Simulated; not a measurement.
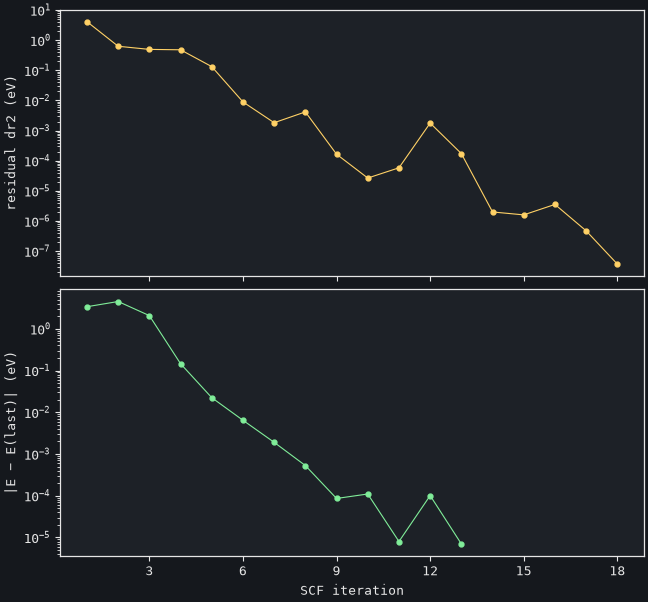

The plot shows the SCF iterations of a calculation: density residual dr2, distance of the Harris–Foulkes energy from its last value. Energy differences below 3 × 10⁻⁶ eV aren't drawn. dr2 is the charge part; the magnetisation has a residual of its own.

MnFeGe (6 atoms in the cell), run with an electronic-structure code.

```
crystal:
  lattice:
    - [3.9815840077, 0.0, 0.0]
    - [-1.9907920038, 3.448152898, 0.0]
    - [0.0, 0.0, 4.8555767706]
  atoms:
    - { symbol: Mn, position: [0.0, 0.0, 0.0], spin: 2.61 }
    - { symbol: Mn, position: [0.0, 0.0, 0.5], spin: 2.61 }
    - { symbol: Fe, position: [0.3333333333, 0.6666666667, 0.75], spin: 0.37 }
    - { symbol: Fe, position: [0.6666666667, 0.3333333333, 0.25], spin: 0.37 }
    - { symbol: Ge, position: [0.3333333333, 0.6666666667, 0.25] }
    - { symbol: Ge, position: [0.6666666667, 0.3333333333, 0.75] }
basis:
  ecutwfc: 420
  ecutrho_ratio: 6
kpoints:
  mp_grid: { grid: [12, 12, 8] }
hamiltonian:
  xc: pbe
scf:
  occupations: { method: methfessel_paxton, width: 0.01 }
output:
  forces: true
  eigenvalues: true
  stress: true
magnetization:
  spin_polarized: true
```

Run as:
```bash
dft run input.yaml --threads 1 --pin off --max-ram 2560MiB --backend cpu --events-out ev --progress --plain --runs-dir out
```

Question: Was self-consistency reached?

Answer: The run converged; it took 18 iterations. The residual falls unevenly and jumps up by a factor of two or more 4 times on the way down, most sharply at step 12 (by a factor of about 30). From the first spectrum the program read the system as a metal and chose the Kerker preconditioner.

Timing: the run behind this (6 atoms in its input) took 45 s on one thread of Intel Xeon 6975P-C (Granite Rapids), with a peak memory of 0.95 GiB. The host was shared with other jobs. The program was a development build.
